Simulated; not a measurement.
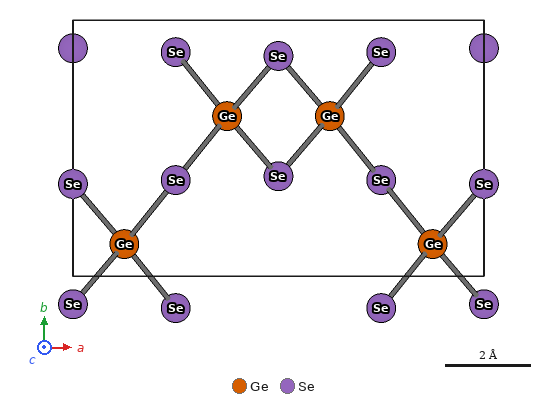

Ball-and-stick representation of a periodic structure, projected along the c axis. The lines enclose the conventional unit cell; boundary atoms appear with their images. Some neighbours outside the box are added.

Size of the cell: a = 11.134 Å, b = 6.042 Å, c = 6.042 Å, α = 90.00°, β = 119.37°, γ = 90.00°.

Treated as bonds: Ge–Se up to 2.97 Å (cut-off distances).

The composition is GeSe₂.

### Identify the Bravais lattice.

Base-centred monoclinic.

### What lies around Se?

Two Ge in a bent arrangement at about 2.4 Å.

### What are the neighbours of Ge?

Four Se in a distorted tetrahedral arrangement at about 2.4 Å.

### Does the bonding give isolated units, chains, sheets or a framework?

The bonds build a three-dimensional framework.

The structure comes from a structure listed in the Materials Project. Later steps of the study changed the cell or its atoms. It was set up as input for a calculation with the program.

The PBE relaxation behind this (12 atoms in its input) was stopped at its time limit after 4.8 min of wall time on one thread of Intel Xeon 6975P-C (Granite Rapids), with a peak memory of 1.6 GiB. The host was shared with other jobs. The program was a development build.
